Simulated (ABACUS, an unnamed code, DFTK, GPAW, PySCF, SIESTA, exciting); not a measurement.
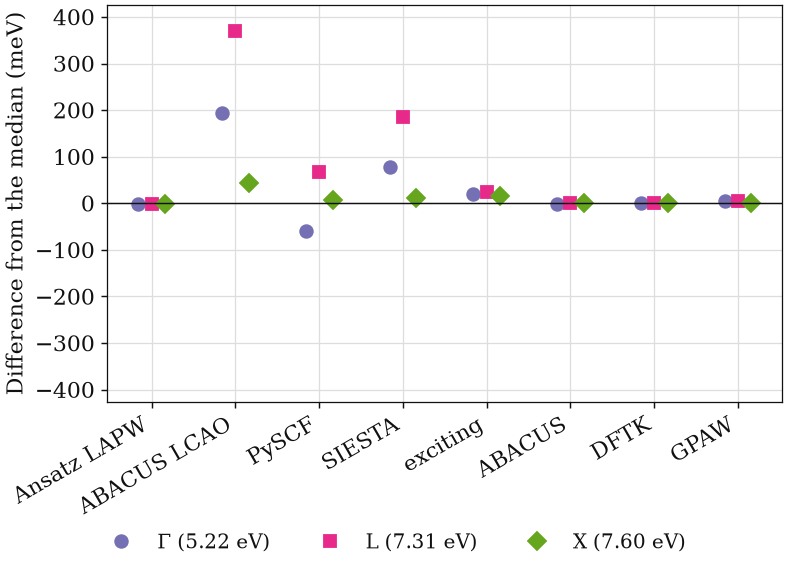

Lowest conduction level at each named k point, counted from the valence-band top at Γ, for rocksalt NaCl, space group Fm-3m (No. 225), 2 atoms in the primitive cell; cubic a = 5.588 Å. Eight runs by seven programs used PBE (no spin polarisation, no spin-orbit coupling) on the same cell and 8×8×8 k mesh. The plot shows each result less the median of the plane-wave and all-electron runs, which the legend gives.

### What spread should one expect between these programs?

The plane-wave and all-electron programs (ABACUS, DFTK, unnamed-code LAPW, exciting and GPAW) agree within 27 meV at these points; their potentials differ as well, also in the shells treated as valence. SIESTA departs by up to +185 meV (at L), PySCF departs by up to +66 meV (at L) and ABACUS LCAO departs by up to +370 meV (at L).

| program | kind | valence electrons | Γ (eV) | L (eV) | X (eV) |
| --- | --- | --- | --- | --- | --- |
| unnamed-code LAPW | all-electron | – | 5.217 | 7.308 | 7.596 |
| ABACUS LCAO | local basis | 16 | 5.411 | 7.680 | 7.642 |
| PySCF | local basis | 16 | 5.159 | 7.377 | 7.604 |
| SIESTA | local basis | 16 | 5.296 | 7.495 | 7.609 |
| exciting | all-electron | – | 5.238 | 7.334 | 7.613 |
| ABACUS | plane waves | 16 | 5.217 | 7.310 | 7.598 |
| DFTK | plane waves | 16 | 5.218 | 7.310 | 7.598 |
| GPAW | plane waves | 14 | 5.222 | 7.314 | 7.599 |

Settings. all-electron LAPW, Fermi-Dirac smearing of 0.05 eV (unnamed code). PseudoDojo NC SR 0.4.1 PBE standard, DZP LCAO (the cutoffs set its grid) basis, Fermi-Dirac smearing of 0.05 eV (ABACUS 3.10.1). DZVP-MOLOPT-SR/GTH-PBE (potentials made for PBE), 8×8×8 k mesh in the self-consistent step, Fermi-Dirac smearing of 0.05 eV (PySCF 2.14.0). PseudoDojo 0.4 standard (PBE files), Fermi-Dirac smearing of 0.05 eV (SIESTA 5.4.2). all-electron LAPW+lo, shipped species files, valence relativity iora*, Gaussian smearing of 0.013 eV (exciting). PseudoDojo NC SR 0.4.1 PBE standard, 1211 eV cutoff, Fermi-Dirac smearing of 0.05 eV (ABACUS). dojo.nc.sr.pbe.v0_4_1.standard.upf (PBE), 1197 eV cutoff, Fermi-Dirac smearing of 0.05 eV (DFTK 0.8.2). GPAW PAW data sets (gpaw-data 1.2.1), 800 eV cutoff, Fermi-Dirac smearing of 0.05 eV (GPAW 26.7.0).

LDA, GGA and most meta-GGA functionals understate gaps. The cell is a database's computed one. SIESTA, PySCF and ABACUS LCAO: the basis of atomic orbitals isn't converged, which shifts gaps and empty levels. ABACUS LCAO: the atomic orbitals were generated for these runs and aren't a published set.

Run times (inputs of 2 atoms): PBE single point in the unnamed code, 3.4 s on one thread. Each time covers all that its run computed. The hosts were shared, so the times are rough. The unnamed code was a development build.
